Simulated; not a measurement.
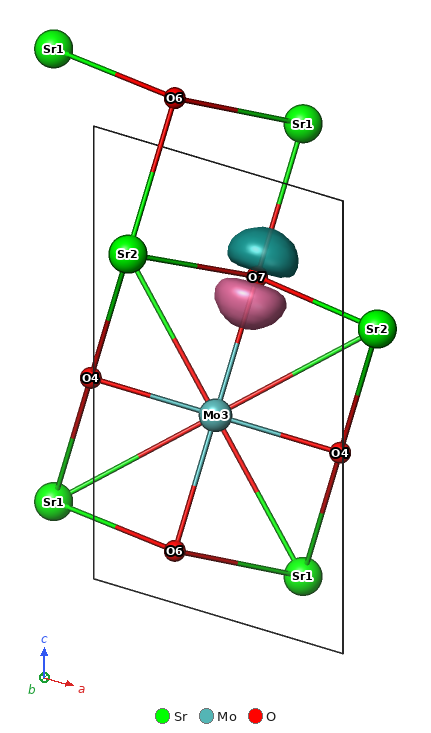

Sr2MoO4: one atom of the 7-atom cell (and its periodic copies) was moved a little. Density after less density before, teal at +0.2 and pink at −0.2 e/Å³, seen along the b axis; cell a = 3.89 Å, b = 3.89 Å, c = 7.04 Å, α = 106.04°, β = 106.04°, γ = 90.00°. The lobes lie largely inside the PAW sphere, where the density is a smoothed one.

Space group I4/mmm; the calculation finds a residual pressure of about 2 GPa at this fixed cell. It comes out metallic at this level (no spin, no Hubbard term), which in such compounds can be an artefact. The cell comes from a database of computed structures, not from a measurement.

The calculation used DFT PBE, scalar-relativistic, plane waves, PAW.

Which atom moved, and which way?

O7 moved towards the teal lobe, upwards in the picture. In the run the shift was 0.05 Å along [1 1 2] in the axes of the cell drawn.

What restoring force does the calculation give for this move?

The force on it changes by 0.60 eV/Å along the move, against it: a stiffness of about 12 eV/Å² for this sublattice shift.

Cost: of two timed runs behind this (inputs of 7 atoms), the shorter needed 1.9 min of wall time and the longer 2.1 min, on 2 threads of Intel Xeon at 2.5 GHz (Skylake/Cascade Lake). The hosts were shared, so the times are rough. The program was a development build.
